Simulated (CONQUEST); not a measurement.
## Energy of TlBr along an even scaling of the cell

System: TlBr (2 atoms in the cell).
Method: Kohn-Sham DFT of a periodic cell, PBE, PseudoDojo NC PBE, no spin polarisation (CONQUEST 1.3).

The 7 runs differ only in the geometry, by an even scaling of the cell at fixed fractional positions. The structure derives from an entry of the Crystallography Open Database.

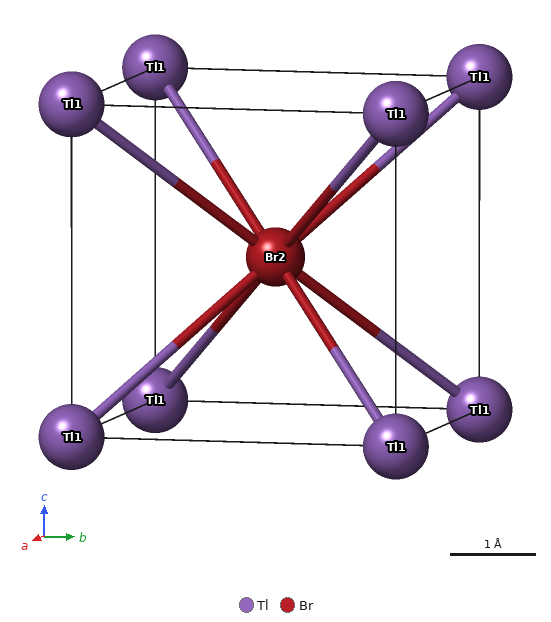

Figure 1. The structure of run 4 (ball-and-stick view of the cell of the calculation, seen slightly off an axis; atoms are numbered from 1 in the order of the input).

## Input of run 4
```
IO.Title TlBr
IO.Coordinates coords.dat
IO.FractionalAtomicCoords T
IO.Iprint 2
IO.Iprint_init 1
General.NumberOfSpecies 2
General.PseudopotentialType hamann
AtomMove.TypeOfRun static
AtomMove.FullStress T
Grid.PointsAlongX 40
Grid.PointsAlongY 40
Grid.PointsAlongZ 40
DM.SolutionMethod diagon
Diag.MPMesh T
Diag.GammaCentred T
Diag.MPMeshX 7
Diag.MPMeshY 7
Diag.MPMeshZ 7
Diag.kT 0.00183747
minE.SCTolerance 1e-6
SC.MaxIters 100
IO.AtomChargeOutput T
%block ChemicalSpeciesLabel
1 204.380 Tl
2 79.900 Br
%endblock
```

Command:
```bash
Conquest
```

Lattice vectors (Å) and fractional positions of run 4:
```
   3.980000    0.000000    0.000000
   0.000000    3.980000    0.000000
   0.000000    0.000000    3.980000
Tl  0.000000  0.000000  0.000000
Br  0.500000  0.500000  0.500000
```

Run 2 has the same physical settings and fractional positions; its lattice vectors (Å) are:
```
   3.926210    0.000000    0.000000
   0.000000    3.926210    0.000000
   0.000000    0.000000    3.926210
```

## Results, with one run withheld

| run | volume per atom (Å³) | free energy per atom, from the lowest run given (meV) | pressure (GPa) | gap on the mesh (eV) |
| --- | --- | --- | --- | --- |
| 1 | 29.631 | 29.60 | 3.11 | 2.31 |
| 2 | 30.262 | ? | ? | ? |
| 3 | 30.892 | 11.19 | 1.96 | 2.37 |
| 4 | 31.522 | 4.85 | 1.26 | 2.39 |
| 5 | 32.153 | 1.48 | 0.49 | 2.42 |
| 6 | 32.783 | 0.42 | 0.14 | 2.44 |
| 7 | 33.414 | 0.00 | −0.08 | 2.46 |

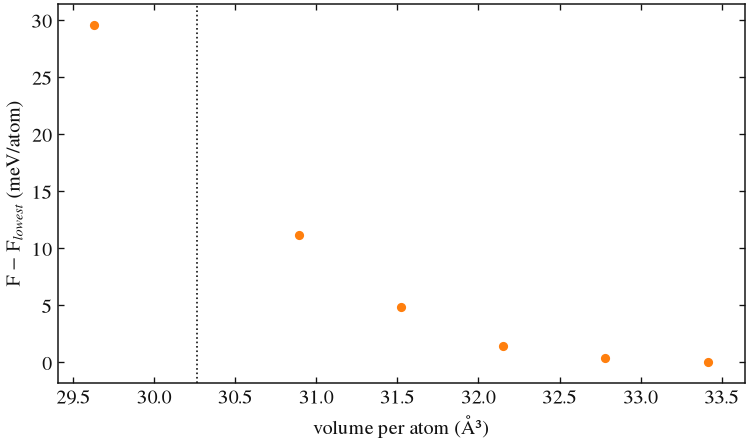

Figure 2. Free energy per atom of the runs given; the dotted line marks run 2.

Estimate the energy of run 2 from the others.

A cubic polynomial in V^(−2/3) (the Birch–Murnaghan form), fitted to the 6 runs given, misses them by at most 0.40 meV per atom. With x = V^(−2/3) − 0.09986 Å⁻², it reads F = 4.0529 + 3047.2 x + 5.5591e+05 x² + 3.025e+05 x³ (meV per atom). At run 2 it gives 18.95 meV per atom, and the run itself gives 19.13. The slope of the fit gives a pressure −dF/dV of 2.37 GPa there, and the run prints 2.24 GPa. The two needn't agree exactly: the fit is approximate, and the printed stress carries an error of its own. The fit has its minimum at 33.043 Å³ per atom, where V d²F/dV² gives 22.5 GPa: the bulk modulus at this level, since symmetry fixes the shape and the positions. The gap on the mesh goes, without turning, from 2.31 eV in run 1 to 2.46 eV in run 7; run 2 has 2.34 eV. These are gaps of this functional on this mesh, which can miss the band edges; they aren't the measured gap.

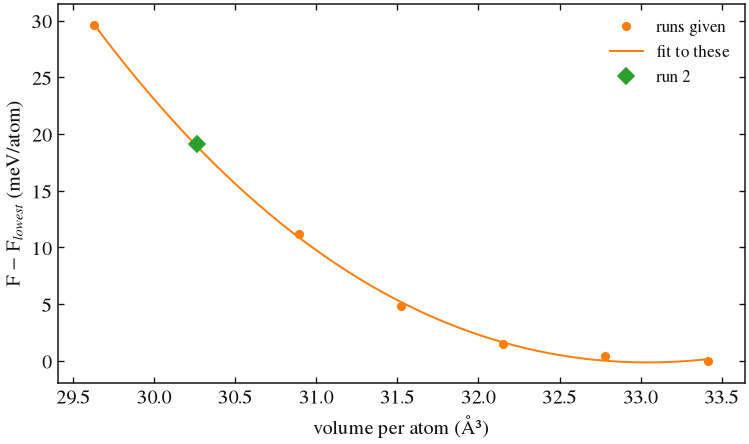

Figure 3. The fit and the withheld run.

## Some lines of the output (run 2)
```
[...]
      Using Fermi-Dirac smearing
          DFT Total Energy                 :       -76.576802323944349 Ha
          DFT Total Energy                 :       -76.587394776943441 Ha
          DFT Total Energy                 :       -76.587618392948642 Ha
          DFT Total Energy                 :       -76.587624538509331 Ha
          DFT Total Energy                 :       -76.587625217014903 Ha
          DFT Total Energy                 :       -76.587625223279474 Ha
          DFT Total Energy                 :       -76.587625230366996 Ha
      |* DFT total energy        =       -76.587625230366996 Ha
    force: Average pressure:      2.24181311 GPa
```

Notes: Also noted for this run: readDiagInfo: matrix size is a prime number 31; readDiagInfo: prime: set block_size_c = block_size_r = 1. Spin–orbit coupling is left out, which matters for Tl. With a small basis of atomic orbitals these values can differ much from converged plane-wave results.

Cost: 7 timed runs behind this (PBE equation of state) needed 22 to 28 s of wall time each (median 22 s), on one thread of Intel Xeon 6975P-C (Granite Rapids). The hosts were shared with other jobs.
